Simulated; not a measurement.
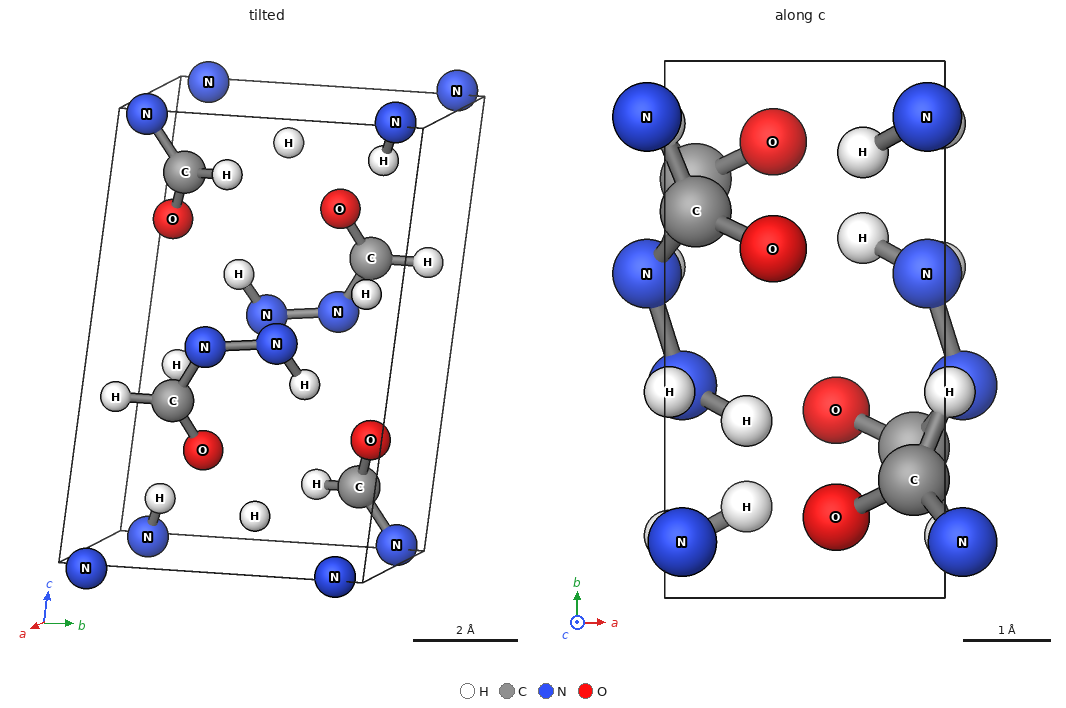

Crystal structure, ball-and-stick style, seen slightly off an axis and along the c axis. The parallelepiped is the conventional unit cell.

Work out the formula from the picture.

Answer. H$_{2}$CNO. The cell holds 8 H, 4 C, 4 N, 4 O, counting shared atoms by their share.

What kind of lattice is this?

Answer. Primitive monoclinic.

What space-group symmetry does the structure have?

Answer. P2_1/c (No. 14), with H on 4e, H on 4e, C on 4e, N on 4e and O on 4e.

What is O bonded to?

Answer. One C at about 1.2 Å.

Describe the connectivity.

Answer. The bonds build separate H4C2N2O2 groups.

Origin of the cell: a structure based on an entry of the Crystallography Open Database. The geometry comes from a coarse first relaxation with DFT PBE+D3(BJ), scalar-relativistic, plane waves, PAW.

Timing: the PBE+D3(BJ) cell relaxation behind this (20 atoms in its input) took 49 s (wall time) on 4 threads of Arm Neoverse V2, with a peak memory of 0.72 GiB. The host was shared, and the program was a development build.
